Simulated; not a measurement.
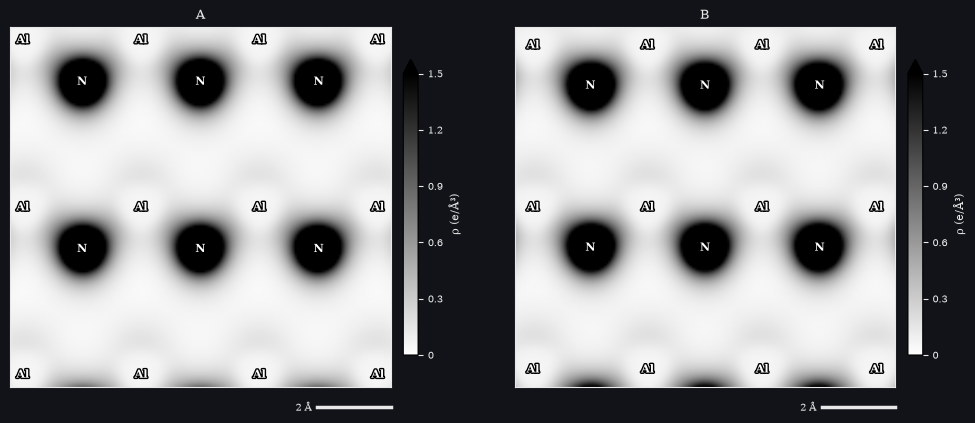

AlN. The valence pseudo-density of two cells that differ in size, on the (11̄0) plane of each (indices in the axes of the calculation cell), at one length scale and on one colour scale: A has 11.7 Å³ an atom and B 10.7.

These are results of DFT PBE, scalar-relativistic, plane waves, PAW, not measurements.

Core electrons are frozen (PAW), and the valence fields are smoothed inside the atomic spheres.

Q: What does the compression do to the bonding and the properties?

A: From the larger cell to the smaller, the shortest Al–N contact goes from 1.97 to 1.91 Å, and the density at its midpoint from 0.6 to 0.67 e/Å³; the pressure goes from −15 to 0.0 GPa; the Kohn–Sham gap goes from 3.2 eV to 3.3 eV.

Of two timed runs behind this (PBE single point; inputs of 2 atoms), the shorter took 1.7 s of wall time and the longer 22 s, on one thread of Arm Neoverse V1. The hosts were shared with other jobs. The program was a development build.
